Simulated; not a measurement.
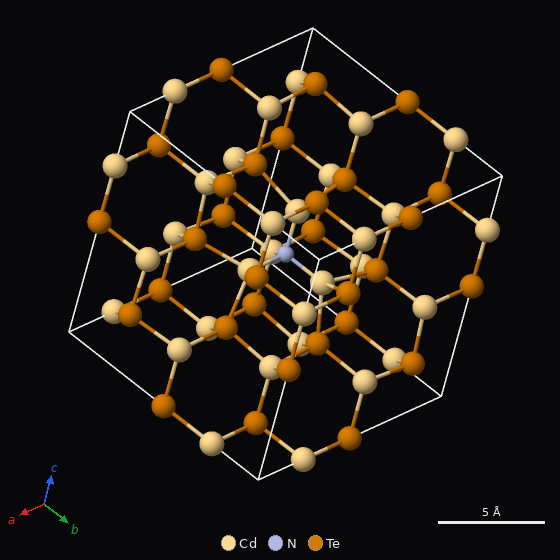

The image is a ball-and-stick drawing of a crystal, viewed from a general direction. The supercell is drawn as a box. The host is CdTe, in a cell of 32 sites, and the cell carries a charge of -1.

### Where does the cell differ from the host, and how?

Nitrogen on a tellurium site (a substitutional impurity). It is bonded to four Cd in a tetrahedral arrangement at about 2.2 Å.

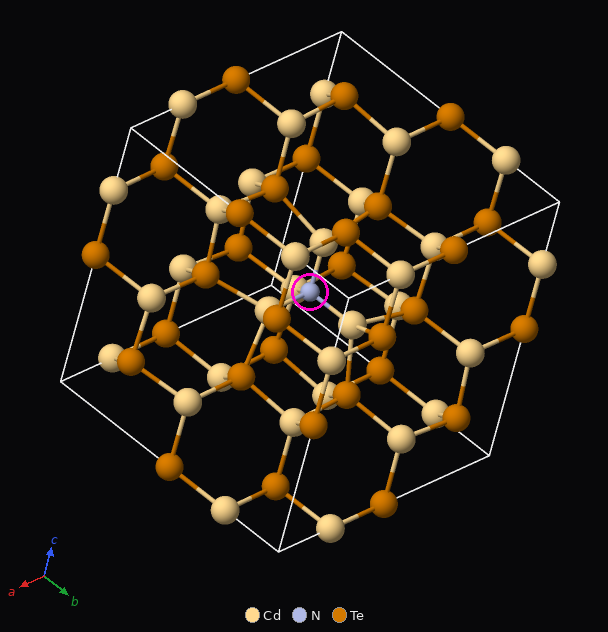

The same cell with a ring at the defect's site.

The atoms were relaxed in the host's cell with DFT PBE, scalar-relativistic, plane waves, PAW.

Timing: the PBE relaxation behind this (32 atoms in its input) took 11 min of wall time on 4 threads of Intel Xeon at 2.7 GHz, with a peak memory of 6.3 GiB. The machine was shared, and the program was a development build.
